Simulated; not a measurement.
## What a change does: single-point calculation on Al

System: Al (I4mm, 8 atoms in the cell).
Method of run 1: DFT PBE, scalar-relativistic, plane waves, PAW, no spin polarisation.

The structure derives from a Materials Project entry. Text and figures count atoms from 1; the logs count them from 0 in places.

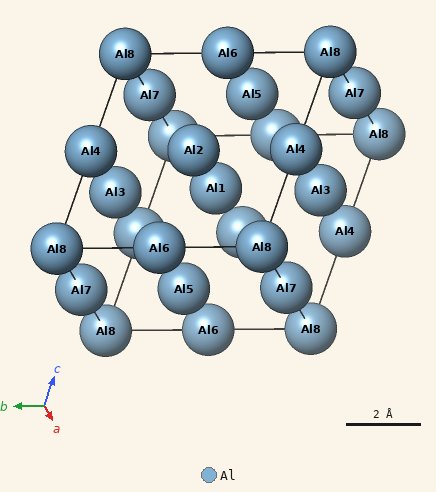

**Figure 1.** The structure as given in the input (spheres-only view of the cell of the calculation, seen at an oblique angle; atoms are numbered from 1 in the order of the input).

Input file, run 1:
```yaml
crystal:
  lattice:
    - [-3.2350204435, -3.2350204435, 3.2350204435]
    - [-3.2350204435, 3.2350204435, -3.2350204435]
    - [3.2350204435, -3.2350204435, -3.2350204435]
  atoms:
    - { symbol: Al, position: [0.5, 0.5154558529, 0.5154558529] }
    - { symbol: Al, position: [0.0, 0.5, 0.5] }
    - { symbol: Al, position: [0.5, 0.0, 0.5] }
    - { symbol: Al, position: [0.0, 0.0, 0.5] }
    - { symbol: Al, position: [0.5, 0.5, 0.0] }
    - { symbol: Al, position: [0.0, 0.5, 0.0] }
    - { symbol: Al, position: [0.5, 0.0, 0.0] }
    - { symbol: Al, position: [0.0, 0.0, 0.0] }
basis:
  ecutwfc: 420
kpoints:
  mp_grid: { grid: [14, 14, 14] }
hamiltonian:
  xc: pbe
scf:
  occupations: { method: gaussian, width: 0.15 }
output:
  forces: true
  stress: true
  eigenvalues: true
```

Launched with:
```bash
dft run input.yaml --threads 1 --pin off --max-ram 2560MiB --backend cpu --events-out ev --progress --plain --runs-dir out
```

Hardware: 1 thread of Intel Xeon @ 2.50GHz (Skylake/Cascade Lake), 32 GiB of memory available, shared host.

Output, shortened to warnings, some set-up lines, iterations and results (run 1):
```
Basis set: ecut = 420 eV, 2659 PW (Γ), exchange–correlation on 80×80×80 points (8 copies of the dense FFT grid, shifted against one another)
Symmetry: 8 space group operations
k-points: 244 of 2744 (time reversal used)
Initial density: superposition of atomic densities (neutral atoms: chi_scale 0, normalization atom), corrected by the library's trained network
[...]
SCF iter   1: F=—  HF=-4299.256526 eV  |F-HF|=—  |Δ(HF+E_count)|=         —  Δρ=6.58e-4  dr2=5.19e-4  ethr=1.77e-3  ⟨swp⟩=7.4  Hψ=29290  notcnv=0  defer=1
SCF iter   2: F=—  HF=-4299.256867 eV  |F-HF|=—  |Δ(HF+E_count)|=   3.41e-4  Δρ=4.24e-4  dr2=2.30e-4  ethr=2.16e-6  ⟨swp⟩=1.9  Hψ=8570  notcnv=0  defer=1
SCF iter   3: F=—  HF=-4299.256844 eV  |F-HF|=—  |Δ(HF+E_count)|=   2.30e-5  Δρ=3.00e-5  dr2=6.50e-7  ethr=9.57e-7  ⟨swp⟩=2.0  Hψ=7337  notcnv=0  defer=1
SCF iter   4: F=—  HF=-4299.256892 eV  |F-HF|=—  |Δ(HF+E_count)|=   4.83e-5  Δρ=1.40e-5  dr2=3.10e-7  ethr=2.71e-9  ⟨swp⟩=2.2  Hψ=7008  notcnv=0  defer=1
SCF iter   5: F=-4299.256892 eV  HF=-4299.256892 eV  |F-HF|=7.06e-9  |Δ(HF+E_count)|=   1.55e-7  Δρ=2.30e-6  dr2=9.01e-9  ethr=1.29e-9  ⟨swp⟩=1.1  Hψ=4656  notcnv=0  defer=1
SCF iter   6: F=-4299.256892 eV  HF=-4299.256892 eV  |F-HF|=4.55e-11  |Δ(HF+E_count)|=   5.53e-9  Δρ=1.87e-7  dr2=7.02e-11  ethr=3.75e-11  ⟨swp⟩=4.9  Hψ=19908  notcnv=0
SCF 1 converged in 6 iterations: F = -4299.256892 eV  dr2 = 7.02e-11
SCF converged after 6 iterations
Free energy (F): -4299.256892 eV
Harris-Foulkes:  -4299.256892 eV  (|F-HF|=4.55e-11)
Internal energy: -4299.218187 eV  (E = F + TS)
E sigma→0 (E₀):  -4299.237540 eV
Entropy (-TS):   -0.038705 eV (-4.838 meV/atom)
Fermi energy:    7.667157 eV
--- Per-component energies (eV) ---
  E_band       = 80.427662
  E_kinetic    = 178.597625
  E_local      = 75.829963  (includes V_loc(G=0)·N_el)
  E_nonlocal   = 83.774821
  E_hartree    = 0.571895
  E_xc         = -316.531653
  E_vxc        = -229.802326  (∫ρ·V_xc dr)
  E_paw        = -3738.441739  (= ΣΔE_a)
  E_vpaw       = -29.116208  (= ΣTr[D̂ρ^β])
  E_aug_tail   = -0.000016  (compensation charges beyond the density's cutoff)
  E_ewald      = -583.019083
  E_smearing   = -0.038705  (= −TS)
  E_closure    = 0.000000  (closes the sum)
  Σ components = -4299.256892   (vs F -4299.256892, Δ=0.00e0)
--- Forces (eV/Å), atoms counted from 1 ---
  atom   1  Al     0.00000000     0.00000000     0.39551897
  atom   2  Al     0.13216171     0.13216171    -0.09036122
  atom   3  Al    -0.13216171     0.13216171    -0.09036122
  atom   4  Al    -0.00000000     0.00000000    -0.00807681
  atom   5  Al     0.13216171    -0.13216171    -0.09036122
  atom   6  Al    -0.00000000     0.00000000    -0.00807681
  atom   7  Al     0.00000000     0.00000000    -0.01792059
  atom   8  Al    -0.13216171    -0.13216171    -0.09036122
  max |Σ_I F_I| component: 1.18e-7 eV/Å
--- Stress (GPa, compression-positive) ---
        0.085659       0.000000       0.000000
        0.000000       0.085659      -0.000000
        0.000000       0.000000       0.011295
  P = ⅓ Tr σ = 0.0609 GPa (0.609 kbar)
```

Run 2 used a changed input.

The two runs side by side:

| quantity | run 1 | run 2 |
| --- | --- | --- |
| outcome | converged | converged |
| free energy per atom (eV) | −537.4071 | −537.4087 |
| energy per atom, smearing taken to zero (eV) | −537.4047 | −537.4063 |
| gap on the mesh (eV) | 0.00 | 0.00 |
| pressure (GPa) | 0.06 | 0.01 |
| largest force (eV/Å) | 0.396 | 0.237 |
| SCF iterations | 6 | 6 |
| irreducible k-points | 244 | 244 |
| plane waves at Γ | 2659 | 2659 |
| wall time (shared host) | 45 s | 42 s |

Which change of the input explains these differences?

The change (lines with − go, lines with + come):
```diff
-    - { symbol: Al, position: [0.5, 0.5154558529, 0.5154558529] }
+    - { symbol: Al, position: [0.5, 0.5092735117, 0.5092735117] }
```

With the same functional and potentials, run 2 lies 1.6 meV per atom lower. The largest force goes from 0.396 to 0.237 eV/Å. The number of SCF iterations is the same.

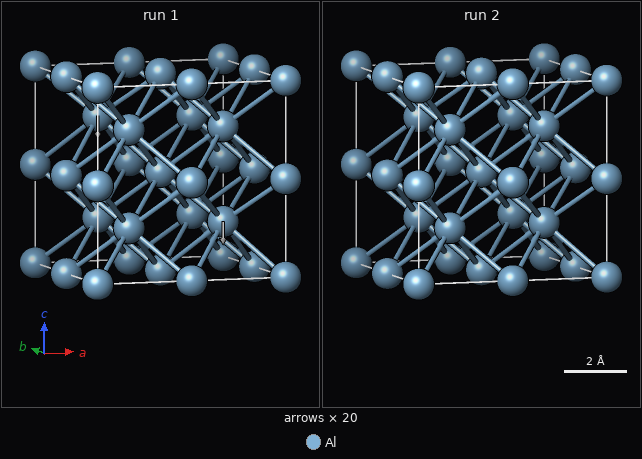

**Figure 2.** The two input geometries at one scale (ball-and-stick view of the cell 2 times as large as that of the calculation, set on its symmetry axes, seen slightly off an axis). The white arrows on the first give the shifts of the atoms relative to the cell, magnified 20 times. An Al atom moves most: 0.040 Å. The lattice vectors keep their values. Among the contacts that change: Al–Al 2.861 → 2.837 Å, Al–Al 2.745 → 2.767 Å.

Output, shortened to warnings, some set-up lines, iterations and results (run 2):
```
Basis set: ecut = 420 eV, 2659 PW (Γ), exchange–correlation on 80×80×80 points (8 copies of the dense FFT grid, shifted against one another)
Symmetry: 8 space group operations
k-points: 244 of 2744 (time reversal used)
Initial density: superposition of atomic densities (neutral atoms: chi_scale 0, normalization atom), corrected by the library's trained network
[...]
SCF iter   1: F=—  HF=-4299.269171 eV  |F-HF|=—  |Δ(HF+E_count)|=         —  Δρ=6.41e-4  dr2=4.52e-4  ethr=1.77e-3  ⟨swp⟩=7.3  Hψ=28989  notcnv=0  defer=4
SCF iter   2: F=—  HF=-4299.269514 eV  |F-HF|=—  |Δ(HF+E_count)|=   3.43e-4  Δρ=4.15e-4  dr2=2.10e-4  ethr=1.88e-6  ⟨swp⟩=1.9  Hψ=8550  notcnv=0  defer=5
SCF iter   3: F=—  HF=-4299.269495 eV  |F-HF|=—  |Δ(HF+E_count)|=   1.90e-5  Δρ=3.01e-5  dr2=4.88e-7  ethr=8.76e-7  ⟨swp⟩=2.0  Hψ=7374  notcnv=0  defer=5
SCF iter   4: F=—  HF=-4299.269543 eV  |F-HF|=—  |Δ(HF+E_count)|=   4.76e-5  Δρ=1.52e-5  dr2=3.67e-7  ethr=2.03e-9  ⟨swp⟩=2.0  Hψ=7230  notcnv=0  defer=5
SCF iter   5: F=-4299.269542 eV  HF=-4299.269542 eV  |F-HF|=9.66e-9  |Δ(HF+E_count)|=   1.84e-7  Δρ=2.75e-6  dr2=1.25e-8  ethr=1.53e-9  ⟨swp⟩=1.0  Hψ=4420  notcnv=0  defer=5
SCF iter   6: F=-4299.269542 eV  HF=-4299.269542 eV  |F-HF|=1.91e-11  |Δ(HF+E_count)|=   8.03e-9  Δρ=1.72e-7  dr2=4.38e-11  ethr=5.20e-11  ⟨swp⟩=4.9  Hψ=19801  notcnv=0
SCF 1 converged in 6 iterations: F = -4299.269542 eV  dr2 = 4.38e-11
SCF converged after 6 iterations
Free energy (F): -4299.269542 eV
Harris-Foulkes:  -4299.269542 eV  (|F-HF|=1.91e-11)
Internal energy: -4299.230858 eV  (E = F + TS)
E sigma→0 (E₀):  -4299.250200 eV
Entropy (-TS):   -0.038684 eV (-4.836 meV/atom)
Fermi energy:    7.668035 eV
--- Per-component energies (eV) ---
  E_band       = 80.453778
  E_kinetic    = 178.555950
  E_local      = 75.999101  (includes V_loc(G=0)·N_el)
  E_nonlocal   = 83.753518
  E_hartree    = 0.519291
  E_xc         = -316.519078
  E_vxc        = -229.786807  (∫ρ·V_xc dr)
  E_paw        = -3738.430845  (= ΣΔE_a)
  E_vpaw       = -29.106563  (= ΣTr[D̂ρ^β])
  E_aug_tail   = -0.000016  (compensation charges beyond the density's cutoff)
  E_ewald      = -583.108780
  E_smearing   = -0.038684  (= −TS)
  E_closure    = 0.000000  (closes the sum)
  Σ components = -4299.269542   (vs F -4299.269542, Δ=0.00e0)
--- Forces (eV/Å), atoms counted from 1 ---
  atom   1  Al     0.00000000    -0.00000000     0.23707291
  atom   2  Al     0.07919096     0.07919096    -0.05432746
  atom   3  Al    -0.07919096     0.07919096    -0.05432746
  atom   4  Al    -0.00000000    -0.00000000    -0.00484930
  atom   5  Al     0.07919096    -0.07919096    -0.05432746
  atom   6  Al    -0.00000000     0.00000000    -0.00484930
  atom   7  Al    -0.00000000     0.00000000    -0.01006451
  atom   8  Al    -0.07919096    -0.07919096    -0.05432746
  max |Σ_I F_I| component: 3.42e-8 eV/Å
--- Stress (GPa, compression-positive) ---
        0.017187       0.000000      -0.000000
        0.000000       0.017187       0.000000
        0.000000       0.000000      -0.009706
  P = ⅓ Tr σ = 0.0082 GPa (0.082 kbar)
```
